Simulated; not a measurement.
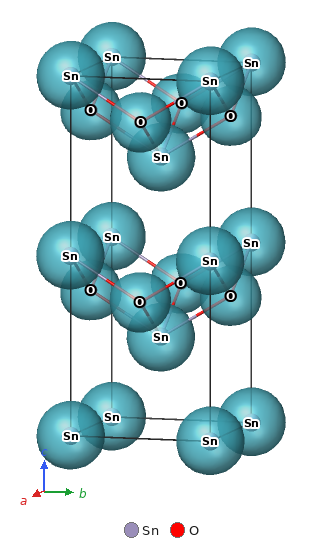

SnO. Isosurface of the valence charge density (pseudo) at 0.8 e/Å³ (cyan), seen slightly off an axis. Sticks mark near contacts.

Space group Cmce.

Theory: DFT PBEsol, scalar-relativistic, plane waves, PAW.

Core electrons are frozen (PAW), and the valence fields are smoothed inside the atomic spheres.

Q: How is the density connected at this value?

A: At this value the density breaks into separate islands; it holds about 70 % of the electrons treated as valence (semicore included). It bridges none of the near contacts. It is pinched off along the sampled Sn–O (2.22 Å) contacts. On the grid the lowest density along these lines, outside the cores, is 0.48 e/Å³ (Sn–O, 2.22 Å).

Q: Metal or insulator at this level of theory?

A: It has no gap at the Fermi level at this level of theory.

Cost: a run of the PBEsol cell relaxation behind this (8 atoms in its input) needed 4.5 min of wall time on 2 threads of Intel Xeon at 2.5 GHz (Skylake/Cascade Lake), with a peak memory of 0.73 GiB. The host was shared, and the program was a development build.
